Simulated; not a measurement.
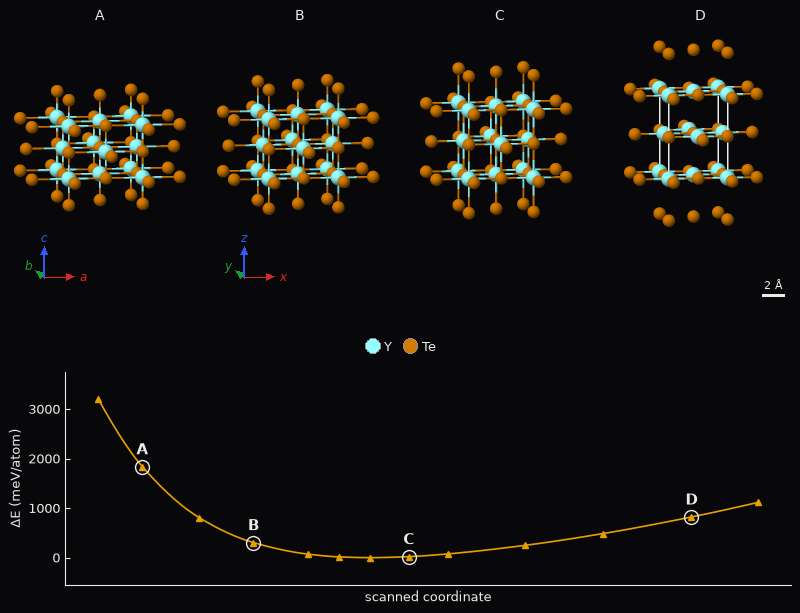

Frames of a one-coordinate scan of a crystal of YTe (Fm-3m). x, y and z are the Cartesian axes of the input. The picture is a ball-and-stick view of the conventional cell (4 times the calculation's cell), seen along the b axis, with a slight tilt. Lengths and directions refer to the drawn axes.

These are results of DFT PBEsol, scalar-relativistic, plane waves, PAW, not measurements. Set-up: plane-wave cutoff 420 eV; k-point mesh 16 × 16 × 16; occupations gaussian; smearing width 0.15 eV; no spin polarisation. Energies (free energies at the smearing named) are counted from the cell as listed in its source, which wasn't relaxed.

**What is being scanned?**

The ratio of the cell's length along z to its lengths across, counted as 1 for the reference, is changed at fixed volume (a tetragonal or Bain path), with the atoms kept at their fractional coordinates. In the frames the relative ratio is 0.707 (A), 0.85 (B), 1.05 (C), 1.414 (D). The lowest computed point lies at the relative ratio 1.00 (0 meV/atom). At the ends of the scan the energy is 3209 meV/atom (0.65) and 1117 meV/atom (1.50). The distortion takes the space group from Fm-3m to I4/mmm. At the relative ratio 1.50 the cell of the drawing goes a 6.095 → 5.324 Å, b 6.095 → 5.324 Å, c 6.095 → 7.987 Å.

Timing: 13 of the runs behind this (PBEsol single point; inputs of 2 atoms) took 10 to 19 s of wall time each (median 13 s), on one thread of Arm Neoverse V2. Launch command: `dft run input.yaml --threads 1 --pin off --max-ram 2560MiB --backend cpu --events-out ev --progress --plain --runs-dir out`. The hosts were shared, and the program was a development build.
